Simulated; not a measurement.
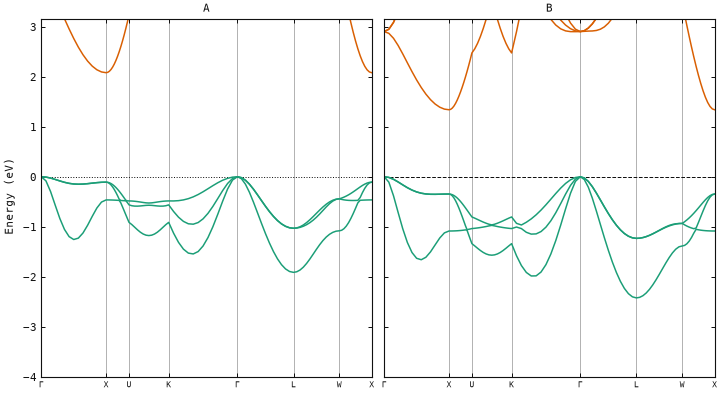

Band structures of two compounds with space group Fm-3m and 2 atoms in the cell that differ in one element, each in its own cell. Zero is the valence-band top, or the Fermi level for a metal. Method: DFT, PBEsol, PAW with the program's default frozen-core files, scalar-relativistic, no spin polarisation.

**Which panel is which compound? They are BaS and BaTe.**

A is BaS; B is BaTe. Gaps along the path: BaS 2.08 eV (indirect), at 32.6 Å³ per atom; BaTe 1.34 eV (indirect), at 39.7 Å³ per atom. Going from S to the heavier Te narrows the gap by 0.74 eV.

Spin-orbit coupling is left out, which matters for Te.

Of two timed runs behind this, the shorter needed 14 s of wall time and the longer 15 s, on one thread of Arm Neoverse V1 or Intel Xeon Platinum 8488C (Sapphire Rapids). Shared hosts; development build.
